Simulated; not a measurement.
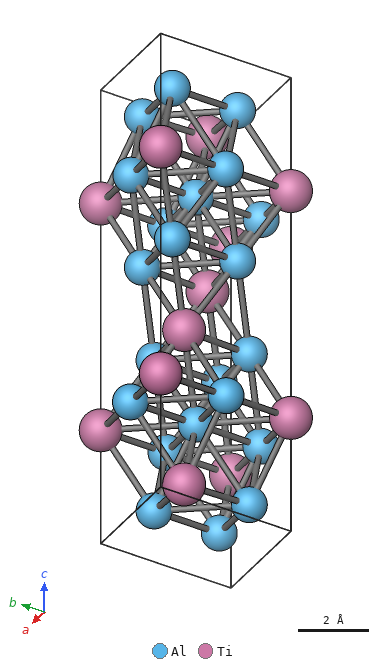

Ball-and-stick model, viewed from a general direction. The lines enclose the conventional unit cell; boundary atoms appear with their images.

What is this?

- The formula is TiAl3.
- The lattice is primitive hexagonal and the space group P6_3/mmc (No. 194).
- Atoms per cell: 24 (6 Ti, 18 Al).
- Around each Al lie eight Al and four Ti (about 2.8 Å to Al, 2.8 to 2.9 Å to Ti). Each Ti has twelve Al at about 2.8 to 2.9 Å.
- The bonds build a three-dimensional framework.

The structure was taken from a structure based on an entry of the Materials Project. Earlier steps of the study, as a rule a relaxation of our own, may have changed the cell and positions, so they can lie some per cent off the listed ones. It was the input of a calculation with the program.

Time and hardware: a run of the PBE single point behind this (24 atoms in its input) took 62 s (wall time) on 4 threads of AMD EPYC (Zen 3), with a peak memory of 1.9 GiB. The host was shared, and the program was a development build.
